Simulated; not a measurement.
System: AlGaN₂, space group P-4m2 (No. 115).

The given structure:
```yaml
crystal:
  lattice:
    - [3.16827, 0.00000, 0.00000]
    - [0.00000, 3.16827, 0.00000]
    - [0.00000, 0.00000, 4.46314]
  atoms:
    - { symbol: Al, position: [0.50000, 0.50000, 0.50000] }
    - { symbol: Ga, position: [0.00000, 0.00000, 0.00000] }
    - { symbol: N, position: [0.50000, 0.00000, 0.73827] }
    - { symbol: N, position: [0.00000, 0.50000, 0.26173] }
```

How it was computed, with an electronic-structure code: energy, stress and cell of a relaxed crystal along a series of strains, atoms and what the cell freedom names relaxed within the symmetry; stress is positive in compression; plane waves with PAW datasets, Γ-centred k mesh; energies extrapolated to zero smearing. Level: PBE, no spin polarisation.

wave cutoff 420 eV; k mesh 8×8×6; occupations Gaussian; smearing width 0.02 eV; strain kind uniaxial along a; cell freedom lengths b and c free, angles held.

What does the calculation give for the energy change and stress xx against strain? The strain takes the values −6, −4, −2, 0, 2, 4, 6 %.

The energy rises on both sides of the starting structure, which is therefore the lowest of these points. The energy change is 40.99 meV/atom at strain −6 % and 32.05 meV/atom at 6 %; the lowest computed point is at strain 0 % (0.00 meV/atom). The stress xx falls from 20.16 GPa at strain −6 % to −14.79 GPa at 6 %, and changes sign near 0 %.

| strain (%) | energy change (meV/atom) | stress xx (GPa) |
| --- | --- | --- |
| −6 | 40.99 | 20.16 |
| −4 | 17.50 | 12.78 |
| −2 | 4.20 | 6.08 |
| 0 | 0.00 | 0.01 |
| 2 | 3.88 | −5.48 |
| 4 | 14.85 | −10.40 |
| 6 | 32.05 | −14.79 |

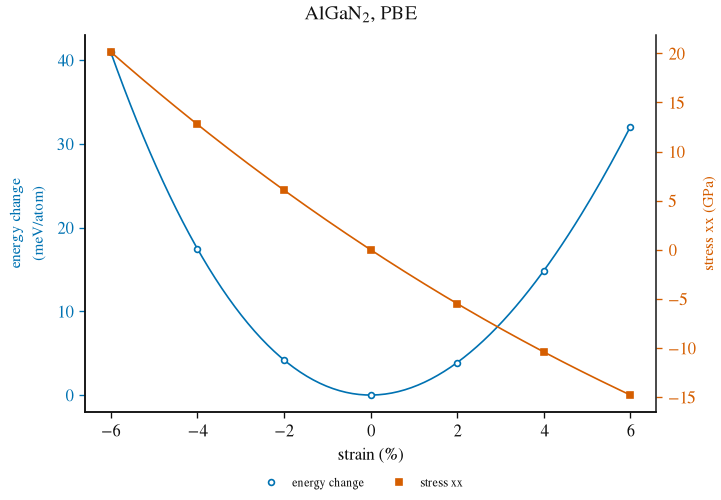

Wall-clock times with 4 atoms in the input: PBE single point, 2 s; PBE cell relaxation (6 runs), 26 to 37 s each. They ran on one thread of Intel Xeon 6975P-C (Granite Rapids). Launch command: `dft run input.yaml --threads 1 --pin off --max-ram 2560MiB --backend cpu --events-out ev --progress --plain --runs-dir out`. This isn't a like-for-like benchmark. The hosts were shared, so the times are rough. The program was a development build.
